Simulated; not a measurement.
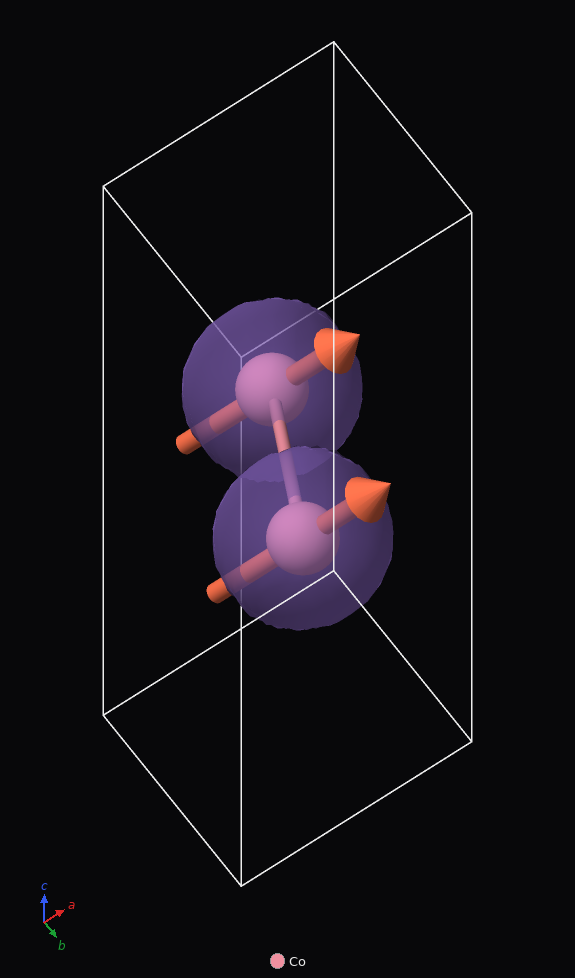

Co. Isosurface of the size of the magnetisation density at 0.4 e/Å³ (purple), with the spin moments of the magnetic sites as arrows; seen at an oblique angle.

Space group P-3m1; a cell that goes back to a database of computed crystals (as listed there, or changed since), not necessarily the ambient phase.

Level of theory: DFT, PBE, PAW with the program's default frozen-core files, fully relativistic files with spin-orbit coupling.

Core electrons are frozen (PAW), and the valence fields are smoothed inside the atomic spheres.

Describe the magnetic structure.

Spin moments: Co 1.6 μB. All point the same way (ferromagnetic), along [1 0 0] of the cell.

Time and hardware: the run behind this (2 atoms in its input) needed 34 s on 3 threads of Arm Neoverse V1, with a peak memory of 0.63 GiB. The host was shared, and the program was a development build.
